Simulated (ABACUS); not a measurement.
**Energy of MgSe along an even scaling of the cell**

System: MgSe (Fm-3m, 2 atoms in the cell).
Method: Kohn-Sham DFT of a periodic cell, PBE, PseudoDojo NC SR 0.4.1 PBE standard, no spin polarisation (ABACUS 3.10.1).

The 7 runs differ only in the geometry, by an even scaling of the cell at fixed fractional positions. The structure derives from an entry of the Crystallography Open Database.

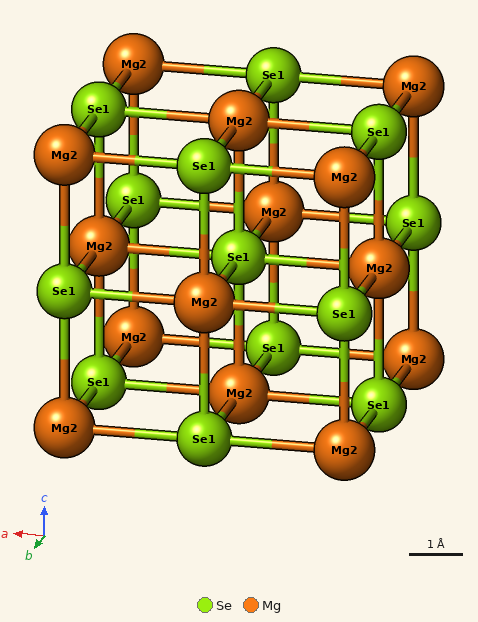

Figure 1. The structure of run 4 (ball-and-stick view of the cell 4 times as large as that of the calculation, set on its symmetry axes, seen at an oblique angle; atoms are numbered from 1 in the order of the input).

### Input of run 4
```
INPUT_PARAMETERS
suffix              MgSe
calculation         scf
basis_type          pw
pseudo_dir          ./
symmetry            1
dft_functional      pbe
ecutwfc             87
pseudo_rcut         10
nspin               1
nbands              17
ks_solver           dav
smearing_method     fd
smearing_sigma      0.00367493
scf_thr             1e-08
scf_nmax            100
mixing_type         broyden
mixing_beta         0.7
cal_force           1
cal_stress          1
kpar                4
```

### File STRU of run 4
```
ATOMIC_SPECIES
Se 78.9710 Se.upf
Mg 24.3050 Mg.upf

LATTICE_CONSTANT
1.8897261246

LATTICE_VECTORS
0.0000000000 2.7255000000 2.7255000000
2.7255000000 0.0000000000 2.7255000000
2.7255000000 2.7255000000 0.0000000000

ATOMIC_POSITIONS
Direct

Se
0.0
1
0.5000000000 0.5000000000 0.5000000000 1 1 1

Mg
0.0
1
0.0000000000 0.0000000000 0.0000000000 1 1 1
```

### File KPT of run 4
```
K_POINTS
0
Gamma
8 8 8 0 0 0
```

Command:
```bash
OMP_NUM_THREADS=1 mpirun -np 4 abacus > log
```

Run 6 differs from it as follows:
```diff
-0.0000000000 2.7255000000 2.7255000000
-2.7255000000 0.0000000000 2.7255000000
-2.7255000000 2.7255000000 0.0000000000
+0.0000000000 2.7613659551 2.7613659551
+2.7613659551 0.0000000000 2.7613659551
+2.7613659551 2.7613659551 0.0000000000
```

### Results, with one run withheld

```tsv
run	volume per atom (Å³)	free energy per atom, from the lowest run given (meV)	pressure (GPa)	gap on the mesh (eV)
1	19.031	37.02	6.94	1.92
2	19.436	21.75	5.16	1.88
3	19.841	10.76	3.56	1.85
4	20.246	3.63	2.11	1.82
5	20.651	0.00	0.79	1.78
6	21.056	?	?	?
7	21.461	1.94	−1.48	1.72
```

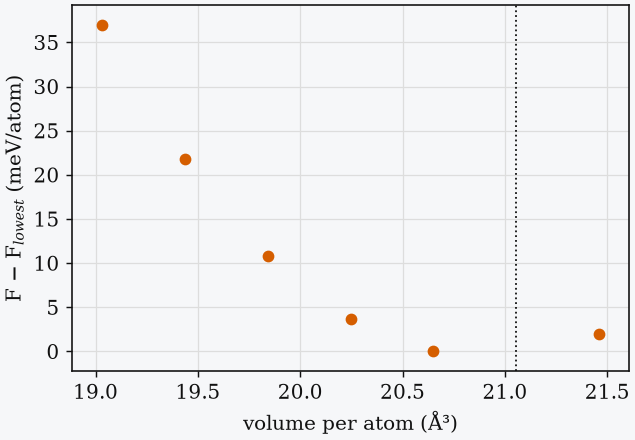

Figure 2. Free energy per atom of the runs given; the dotted line marks run 6.

Fit the runs given and predict run 6.

A cubic polynomial in V^(−2/3) (the Birch–Murnaghan form), fitted to the 6 runs given, misses them by under 0.01 meV per atom. With x = V^(−2/3) − 0.13534 Å⁻², it reads F = 6.0341 + 3705.9 x + 5.1501e+05 x² + 2.0788e+05 x³ (meV per atom). At run 6 it gives −0.46 meV per atom, and the run itself gives −0.46. The slope of the fit gives a pressure −dF/dV of −0.40 GPa there, and the run prints −0.40 GPa. The fit has its minimum at 20.915 Å³ per atom, where V d²F/dV² gives 60.6 GPa: the bulk modulus at this level, since symmetry fixes the shape and the positions. The gap on the mesh goes, without turning, from 1.92 eV in run 1 to 1.72 eV in run 7; run 6 has 1.75 eV. These are gaps of this functional on this mesh, which can miss the band edges; they aren't the measured gap.

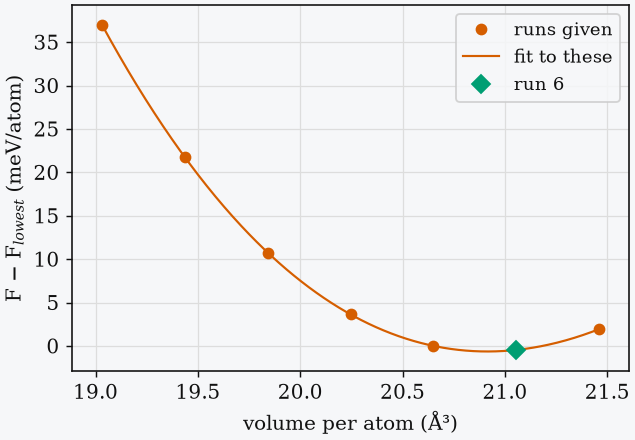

Figure 3. The fit and the withheld run.

### Some lines of the output (run 6)
```
[...]
                          Volume (Bohr^3) = 284.183
                             Volume (A^3) = 42.1116
 E_Fermi        0.5844748343         7.9521880846
 E_Fermi        0.6246577129         8.4989041949
 E_Fermi        0.6215798394         8.4570275780
 E_Fermi        0.6222395179         8.4660029647
 E_Fermi        0.6223335407         8.4672822102
 E_KS(sigma->0) -361.4465274640      -4917.7322958235
 E_Fermi        0.6223407524         8.4673803306
 final etot is -4917.7322958 eV
 EFERMI = 8.4673803306 eV
 TOTAL-PRESSURE: -4.021646 KBAR
 !FINAL_ETOT_IS -4917.7322958240229127 eV
```

Time and hardware: 7 timed runs behind this (PBE equation of state; inputs of 2 atoms) needed 11 to 14 s of wall time each (median 12 s), on 4 MPI ranks of Intel Xeon Platinum 8259CL (Skylake/Cascade Lake). The hosts were shared, so the times are rough.
